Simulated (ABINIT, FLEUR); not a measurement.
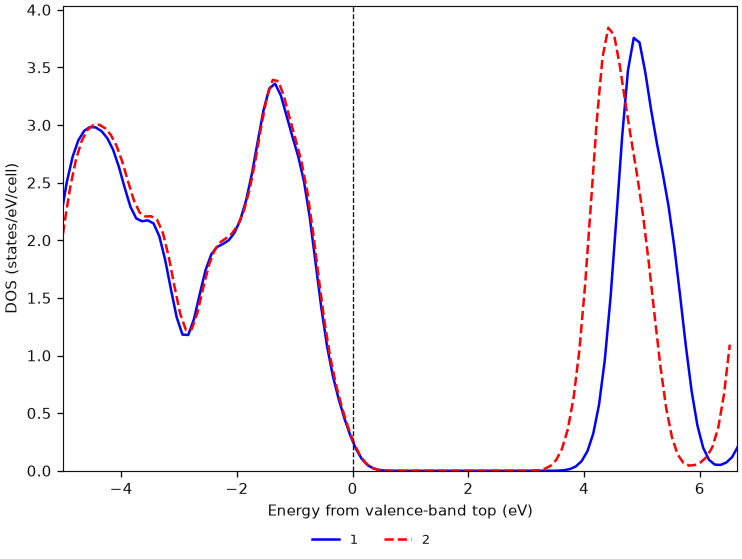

Total densities of states of fluorite-type HfO2, space group Fm-3m, 3 atoms in the primitive cell (cubic a = 5.115 Å), by two methods on the same cell. The DOS curves are built from the levels of the k mesh with Gaussians 0.55 eV wide, which also blur the band edges; ripples of that width can come from the mesh. Each is counted from its own valence-band top.

Which curve is which? The methods: PBE (ABINIT), SCAN (FLEUR).

Answer. 1 is SCAN (FLEUR); 2 is PBE (ABINIT). SCAN (FLEUR) gives a gap of 4.11 eV and PBE (ABINIT) gives a gap of 3.68 eV.

Settings. SCAN (FLEUR): all-electron, no spin polarisation, no spin-orbit coupling, 9×9×9 k mesh, Fermi-Dirac smearing of 0.05 eV (FLEUR). PBE (ABINIT): SG15 NC PBE v1.2, no spin polarisation, no spin-orbit coupling, 9×9×9 k mesh, 1143 eV cutoff, Fermi-Dirac smearing of 0.05 eV (ABINIT 10.8.3 (patched build)).

Gaps are the smallest over all k points computed. The two runs differ in program as well. The mesh misses the band edges, which the band path finds closer together. Spin-orbit coupling is left out, which matters for Hf. LDA, GGA and most meta-GGA functionals understate gaps. The usual form of HfO2 is monoclinic (baddeleyite). SCAN (FLEUR): the meta-GGA is that of a development version, with a GGA for the radial functions and cores and without core tails.

Wall time with 3 atoms in the input: PBE band structure in ABINIT, 4.3 min, on one thread of Arm Neoverse V2. Time covers all that its run computed. The hosts were shared, so times are rough.
